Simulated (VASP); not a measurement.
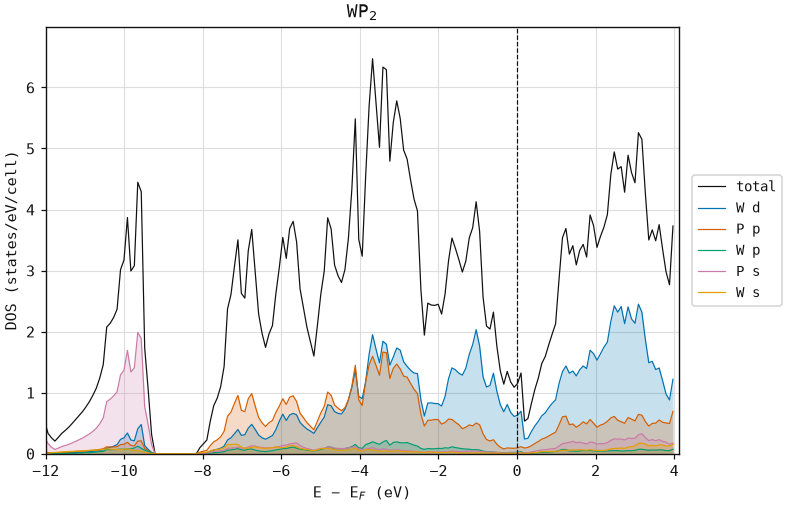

Density of states. Energies are counted from the Fermi level. The partial curves are projected inside the PAW spheres; the rest of the total lies in parts that aren't drawn and between the spheres.

Structure: WP2, space group Cmc2_1 (No. 36), 6 atoms in the primitive cell; a = 5.79 Å, b = 5.79 Å, c = 4.96 Å, α = 90.00°, β = 90.00°, γ = 148.39°.

Level of theory: PBEsol, VASP PAW PBE potentials, release 64 (P, W_sv), no spin polarisation, no spin-orbit coupling, 12×12×8 k mesh in the self-consistent step, 520 eV cutoff, Methfessel-Paxton smearing of 0.1 eV; code VASP.

Question: Metal or insulator, and how many states lie at the Fermi level?

Answer: It is a metal. The density of states at the Fermi level is about 1.1 per eV and cell (mean within 0.25 eV), or 0.18 per atom.

Question: Which states dominate at the Fermi level?

Answer: By projected weight, the states within 0.3 eV of the Fermi level are W d (80 %) and P p (14 %).

The density of states was taken on a 18×18×12 mesh with the tetrahedron method. The PAW data sets were made with another functional. Spin-orbit coupling is left out, which matters for W. The cell was derived from a database entry in an earlier step, so it needn't be the measured one.

Time and hardware: the VASP run behind this (6 atoms in its input) took 7.2 min of wall time on 4 MPI ranks of Intel Xeon 6975P-C (Granite Rapids). The command was `mpirun -np 4 vasp_std > vasp.out`. The host was shared with other jobs.
